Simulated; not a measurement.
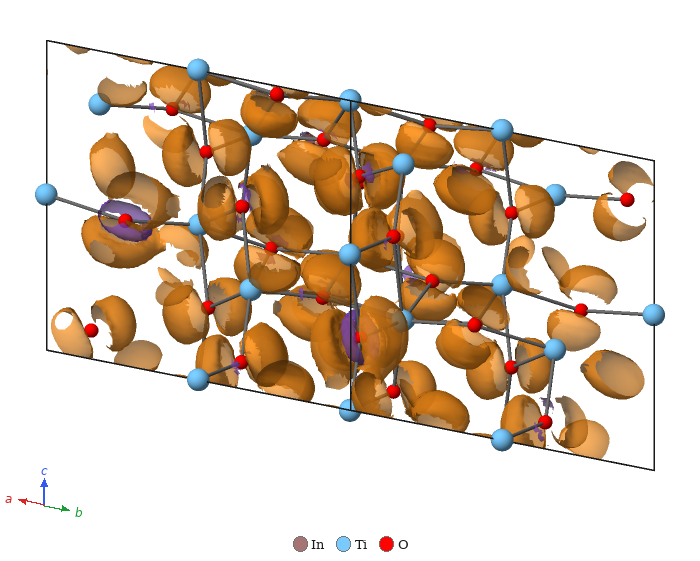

Figure 1: In on a titanium site in TiO2 (48-site supercell, charge −1 at the neutral defect's positions). Change of density from the neutral defect, for each electron added, positive where density is gained: orange surfaces at +0.003 and purple ones at −0.003 1/Å³, in the supercell (defect at the centre) seen along [110] (the regions close to the nuclei are left out). Cores are masked to 0.9 Å (In), 1.0 Å (Ti) and 0.6 Å (O).

Host space group Pbcn; k mesh 2×2×2, Gaussian smearing of 0.05 eV; spin-polarised; the charge is compensated by a uniform background, with no correction for the cell's size. Periodic copies of the defect are only 8.7 Å apart, so its states may overlap. The defect started at one place with small seeded moments; other sites and spin states weren't tried.

Computed with DFT PBE, scalar-relativistic, plane waves, PAW.

In a PAW calculation such maps are meaningful between the atoms, not at the nuclei.

Q: Where does the charge come from or go?

A: The map is the change of the whole density, so it holds the host's screening as well as the carrier: under 10 % of it stands above the even share that like atoms far from the site hold, and about 15 % lies on the seven atoms within 2.2 Å of the site, out of 48.
- Shares are sums over atomic cells sized by the Bader volumes.
- The moment goes from 0.3 to 0.0 μB; a value that isn't whole means levels partly filled under the smearing.
- The neutral cell has no gap at its Fermi level: its highest electrons sit in a partly filled band, so moments needn't be whole; PBE's narrow gaps, its spreading of carriers and the small cell can add to this.

Run times: 5.7 min (charged defect), 17 s (perfect supercell) and 6.6 min (neutral defect), on 4 threads of Arm Neoverse N1, on a shared host.
